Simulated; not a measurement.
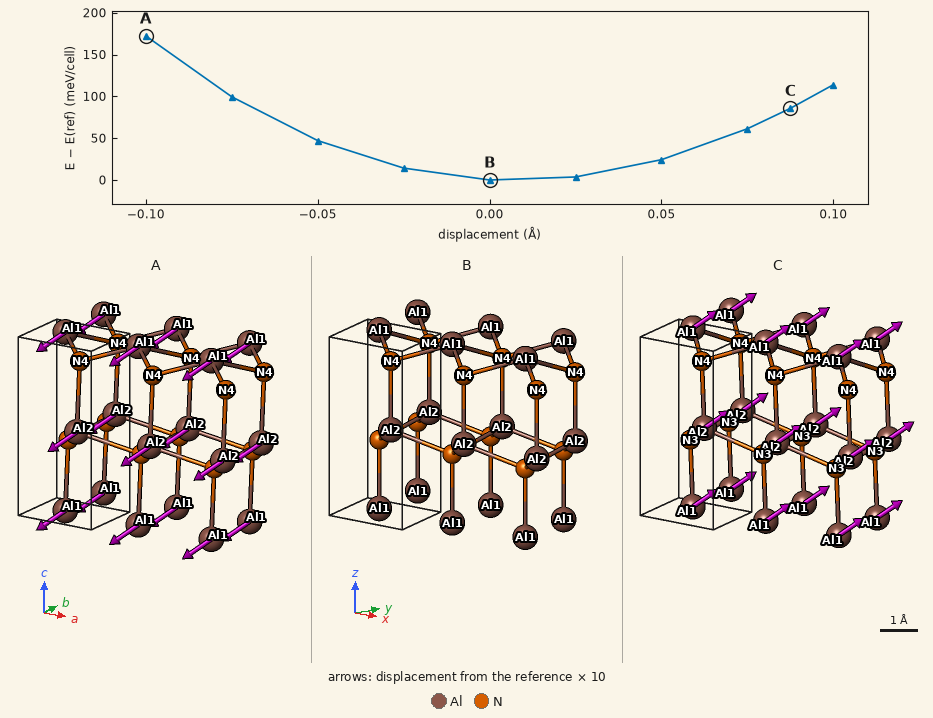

Solid AlN (P6_3mc): the whole Al sublattice is shifted rigidly, along Cartesian [1 1 1], all else fixed. The lettered frames are marked on the plot. A ball-and-stick model of the cell of the calculation, repeated 3 × 2 × 1 with one cell outlined, seen slightly off an axis. Purple arrows: displacements from the reference.

Theory: DFT PBE, scalar-relativistic, plane waves, PAW. Settings: plane-wave cutoff 420 eV; k-point mesh 6 × 6 × 4; occupations gaussian; smearing width 0.05 eV; no spin polarisation. Energies (free energies at the smearing named) are counted from the cell as listed in its source, which wasn't relaxed.

### What does the scan show?

Of the computed points the lowest is at the displacement 0.00 Å, 0.0 meV/cell. At the ends of the scan the energy is 172.2 meV/cell (−0.10 Å) and 113.9 meV/cell (0.10 Å). A fit over the points gives a curvature at zero of about 29 eV/Å² per cell. The well is lopsided: at ±0.1000 Å the energy is 1.5 times higher on the negative side. At the highest point the shortest interatomic distance is 1.79 Å, against 1.89 Å in the reference. The distortion takes the space group from P6_3mc to P1.

Timing: 10 of the runs behind this (PBE single point; inputs of 4 atoms) took 1.3 to 3.6 s of wall time each (median 3.3 s), on one thread of Arm Neoverse V2. Launch command: `dft run input.yaml --threads 1 --pin off --max-ram 2560MiB --backend cpu --events-out ev --progress --plain --runs-dir out`. The hosts were shared, so the times are rough. The program was a development build.
